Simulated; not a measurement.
# CoN: what the fields show

```cif
data_structure
_symmetry_space_group_name_H-M 'P 1'
_symmetry_Int_Tables_number 1
_cell_length_a 4.2480
_cell_length_b 4.2480
_cell_length_c 4.2480
_cell_angle_alpha 90.000
_cell_angle_beta 90.000
_cell_angle_gamma 90.000
_cell_volume 76.66
loop_
_atom_site_label
_atom_site_type_symbol
_atom_site_fract_x
_atom_site_fract_y
_atom_site_fract_z
_atom_site_occupancy
Co1 Co 0.50000 0.50000 0.00000 1
Co2 Co 0.00000 0.50000 0.50000 1
Co3 Co 0.00000 0.00000 0.00000 1
Co4 Co 0.50000 0.00000 0.50000 1
N1 N 0.25000 0.75000 0.25000 1
N2 N 0.75000 0.75000 0.75000 1
N3 N 0.75000 0.25000 0.25000 1
N4 N 0.25000 0.25000 0.75000 1
```

Space group F-43m; a cell that goes back to a database of computed crystals (as listed there, or changed since), not necessarily the ambient phase; computed pressure about −16 GPa in this cell; computed without spin polarisation.

Computed with DFT LDA, scalar-relativistic, plane waves, PAW.

The density is the valence pseudo-density of a PAW calculation; it isn't the true density close to the nuclei.

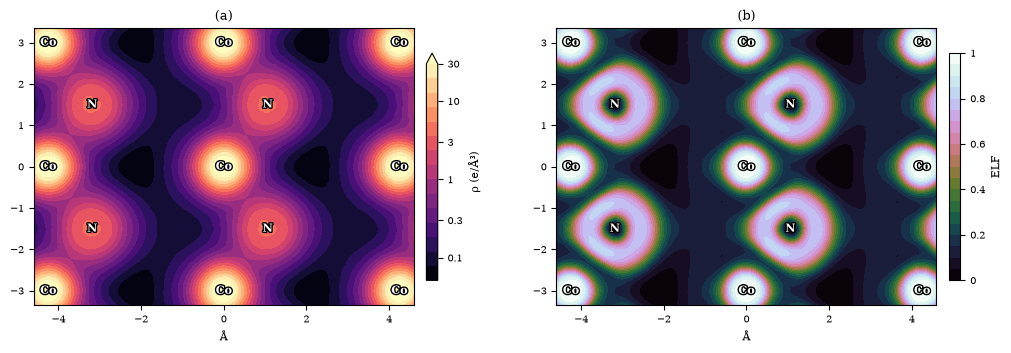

Figure 1. (a) valence pseudo-density; (b) electron localisation function on the (110) plane of the conventional cell.

Q: What does the map show?

A: The section cuts through Co and N sites.
Co–N (1.84 Å): ρ at the midpoint is about 0.99 e/Å³; the ELF peaks at about 0.85 in the valence shell of N, 0.6 Å from its nucleus, and is about 0.30 at the midpoint.
Between the atoms the lowest density in this plane is 0.05 e/Å³.
The features right at Co lie inside the PAW spheres, where the map follows smoothed inner orbitals and isn't to be read closely.

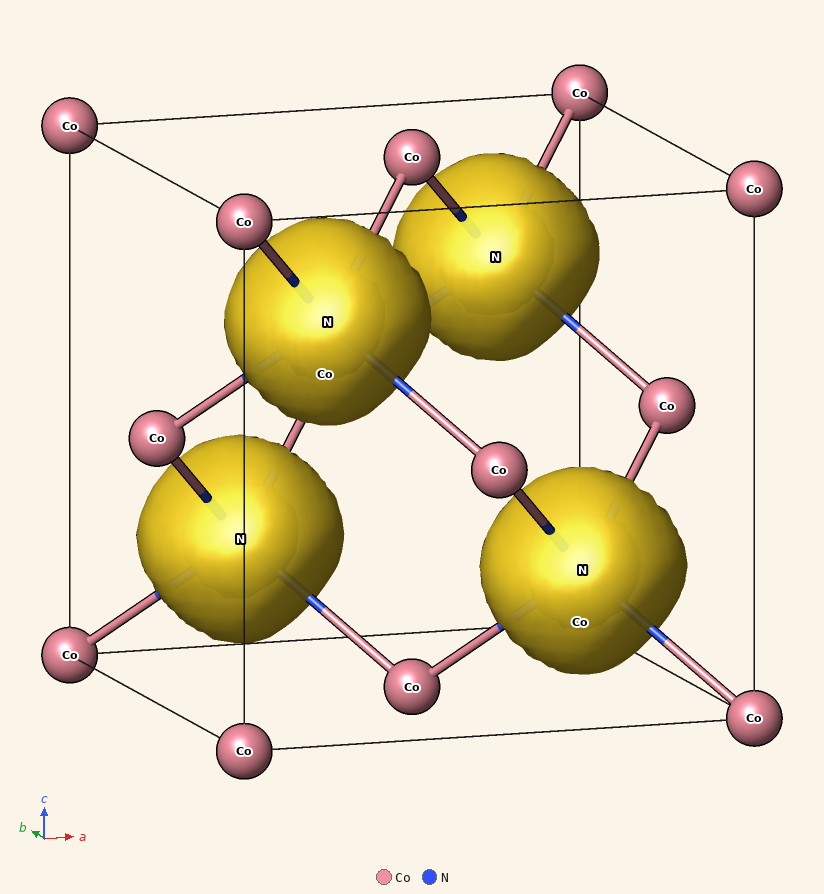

Figure 2. Isosurface of the electron localisation function at 0.7 (yellow), seen slightly off an axis. Core shells and regions of very low density are left out. Sticks mark near contacts.

Q: Describe the localisation domains.

A: The surface consists of four regions wrapped around N (the valence shell of each), counted in one cell of 8 atoms. Any copies at cell faces, edges or corners count once.

Q: Does the calculation make it a metal, or give it a gap?

A: It has no gap at the Fermi level in this calculation; for some compounds with open d or f shells that is a failure of the functional, or of the magnetic order tried, and not a property.

Q: How much charge does the calculation move between the atoms?

A: Electrons move from Co towards N. Bader charges: Co +0.96 and N −0.96 e.

Run time: the LDA single point behind this (2 atoms in its input) took 37 s of wall time on one thread of Arm Neoverse V1. Command: `dft run input.yaml --threads 1 --pin off --max-ram 2560MiB --backend cpu --events-out ev --progress --plain --runs-dir out`. The host was shared, and the program was a development build.
